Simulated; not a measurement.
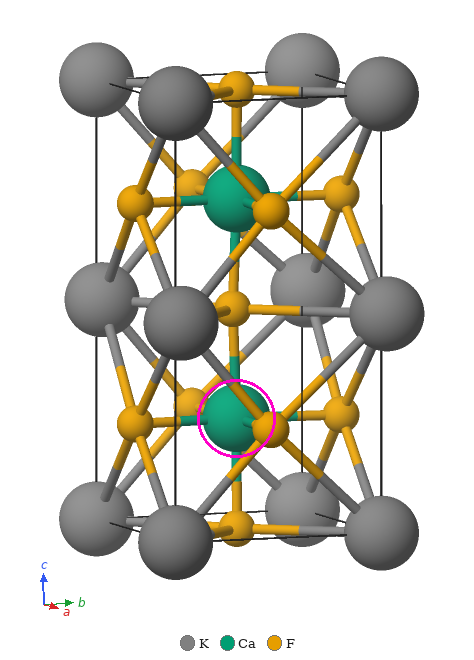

Drawn in the ball-and-stick manner and seen slightly off an axis. The parallelepiped is the unit cell.

> Read off the composition.

KCaF3. The cell holds 2 K, 2 Ca, 6 F, counting shared atoms by their share.

> Identify the circled atom and its coordination.

It is a calcium atom, bonded to six F in an octahedral arrangement.

Starting structure: a structure listed in the Materials Project. Relaxation method: DFT, PBEsol, plane waves, PAW.

Timing: the PBEsol relaxation behind this (10 atoms in its input) needed 73 s of wall time on 2 threads of Arm Neoverse V2, with a peak memory of 0.44 GiB. The host was shared, so the time is rough. The program was a development build.
